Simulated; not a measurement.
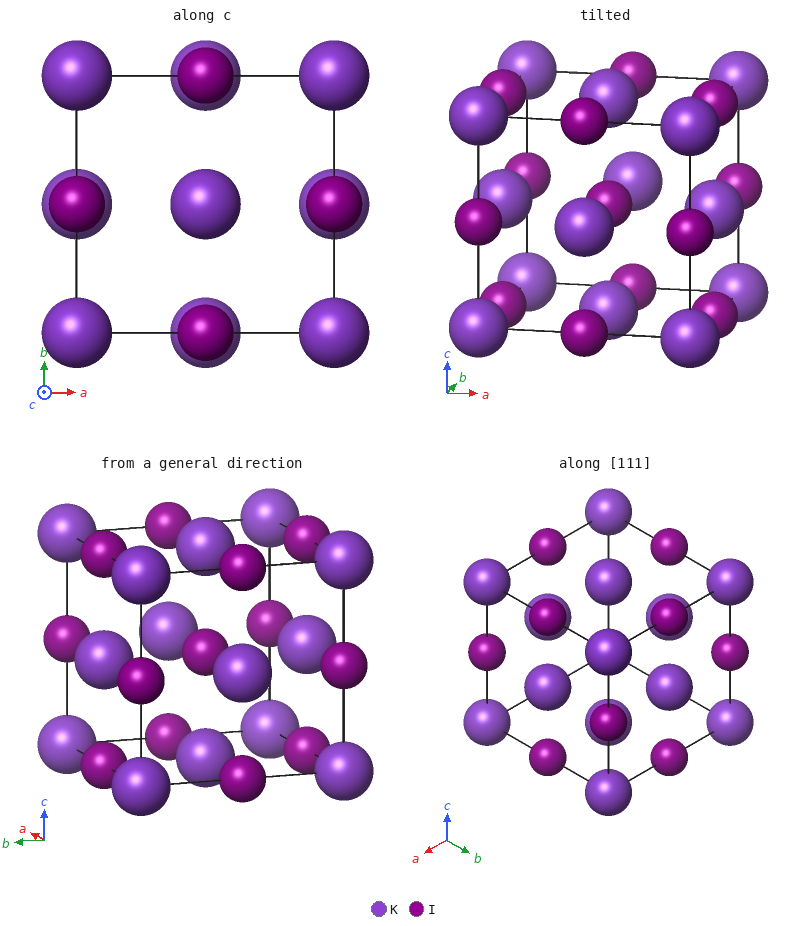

An orthographic spheres-only view of the structure, along the c axis, slightly off an axis, from a general direction and along [111]. Atoms at the boundary of the conventional unit cell (the box) are drawn once for each face, edge or corner they touch.

Question: Work out the formula from the picture.

Answer: KI. The cell holds 4 K, 4 I, counting shared atoms by their share.

Question: Lattice type?

Answer: Face-centred cubic.

Question: What structure family is shown?

Answer: Rock salt (NaCl type).

The structure comes from a structure as deposited in the Crystallography Open Database. The cell was then strained or its atoms displaced on purpose. An electronic-structure calculation with the program was run on it.

Run time: the run behind this (2 atoms in its input) took 4.3 s of wall time on one thread (processor not recorded). The program was a development build.
